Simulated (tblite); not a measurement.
Single-point calculation, with input and output: GaN

The run: single-point calculation of GaN (F-43m, 2 atoms in the cell). Method and program: with the settings of its input (tblite 0.8.0).

The structure derives from a Materials Project entry. The geometry comes from this level: r2SCAN. It belongs to a series of runs on one base structure; here: accuracy = 0.01.

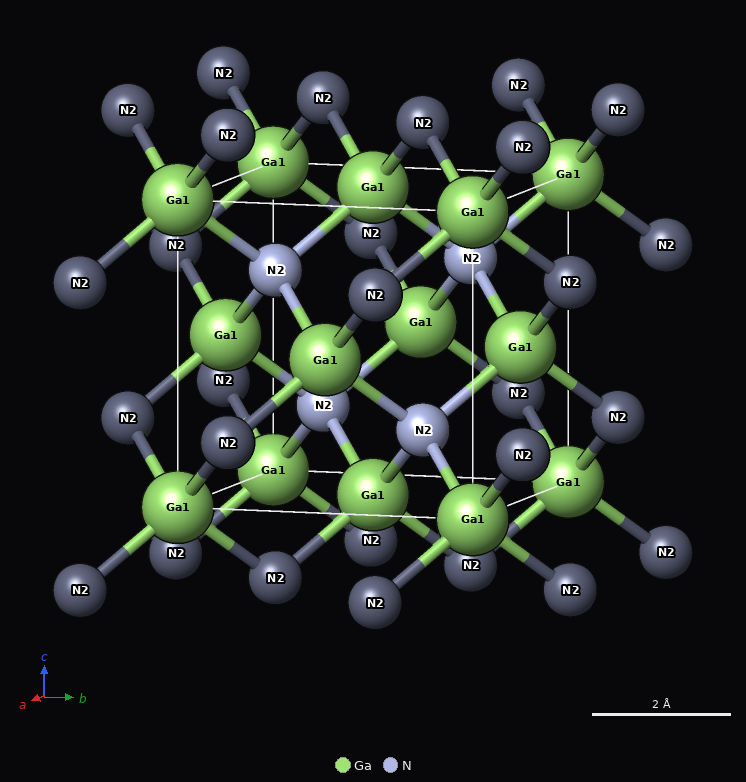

Figure 1. The structure (ball-and-stick view of the cell 4 times as large as that of the calculation, set on its symmetry axes, seen slightly off an axis; neighbours outside the cell are drawn fainter; atoms are numbered from 1 in the order of the input). Near neighbours in the crystal (not all of them lie inside the picture): Ga has 4 N at 1.95 Å; N has 4 Ga at 1.95 Å.

Input file
```python
import json
from ase import Atoms
from ase.build import make_supercell
from ase.units import Bohr, GPa, Hartree
from tblite.interface import Calculator

atoms = Atoms(['Ga', 'N'],
              cell=[[0.0, 2.248953, 2.248953], [2.248953, 0.0, 2.248953], [2.248953, 2.248953, 0.0]],
              scaled_positions=[[0.0, -0.0, -0.0], [0.75, 0.75, 0.75]],
              pbc=True)
cluster = make_supercell(atoms, [[-2, 2, 2], [-2, -2, 2], [2, -2, 2]])
calc = Calculator('GFN2-xTB', cluster.numbers, cluster.positions / Bohr, lattice=cluster.cell[:] / Bohr, periodic=cluster.pbc)
calc.set('temperature', 0.02 / Hartree)
calc.set('max-iter', 150)
calc.set('accuracy', 0.01)
res = calc.singlepoint()
levels = res.get('orbital-energies') * Hartree
nv = round(res.get('orbital-occupations').sum() / 2)
cells = len(cluster) // len(atoms)
out = {'energy_per_cell': res.get('energy') * Hartree / cells, 'homo': levels[nv - 1], 'lumo': levels[nv],
       'stress': (-res.get('virial') * Hartree / cluster.get_volume() / GPa).tolist(), 'charges': res.get('charges')[:len(atoms)].tolist(), 'electrons': 2 * nv / cells}
json.dump(out, open('results.json', 'w'))
for key, value in out.items():
    print(key, value)
```

Launch command:
```bash
python run.py
```

Log
```
------------------------------------------------------------
  cycle        total energy    energy error   density error
------------------------------------------------------------
      1     -124.7856670675  -1.2534845E+02   3.7718134E-01
      2     -126.4112498610  -1.6255828E+00   1.8486126E-01
      3     -128.2294567292  -1.8182069E+00   1.8726974E-01
      4     -134.0864791654  -5.8570224E+00   5.6022056E-02
      5     -133.8420048126   2.4447435E-01   5.1179130E-02
      6     -134.4250939753  -5.8308916E-01   4.9066811E-03
      7     -134.4251781264  -8.4151088E-05   4.9180764E-03
      8     -134.4270322073  -1.8540810E-03   3.9478060E-03
      9     -134.4302978802  -3.2656729E-03   5.3969653E-04
     10     -134.4303235770  -2.5696747E-05   2.1515034E-05
     11     -134.4303236235  -4.6541004E-08   2.1769543E-06
     12     -134.4303236237  -1.8877699E-10   1.2022156E-06
     13     -134.4303236233   3.6629899E-10   2.1291753E-06
     14     -134.4303236235  -1.9039703E-10   1.5223722E-06
     15     -134.4303236237  -1.8289370E-10   3.4859691E-07
     16     -134.4303236237  -5.2295945E-12   1.6081801E-07
------------------------------------------------------------

 total:                                   5.846 sec
energy_per_cell -114.31360717205452
homo -11.574430697832545
lumo -9.646891208161572
stress [[-4.876147342463825, -5.454330939881107e-07, 5.45462447554273e-07], [-5.454330937997791e-07, -4.876147342463449, 5.455383830333479e-07], [5.45462447374256e-07, 5.455383827919492e-07, -4.87614734246281]]
charges [0.3370546141097536, -0.33704601613411]
electrons 8.0
```

Summary

| quantity | value |
| --- | --- |
| outcome | converged |
| space group (tolerance 0.01 Å) | F-43m (216) |
| electrons treated | 8 |
| total energy | −114.3136 eV |
| band gap | 1.93 eV |
| pressure | −4.88 GPa |
| hardware | 1 thread of Arm Neoverse V2, 24 GiB of memory available, shared host |
| wall time | 6.4 s |
| peak memory | 0.12 GiB |

Settings noted for this run: accuracy = 0.01.
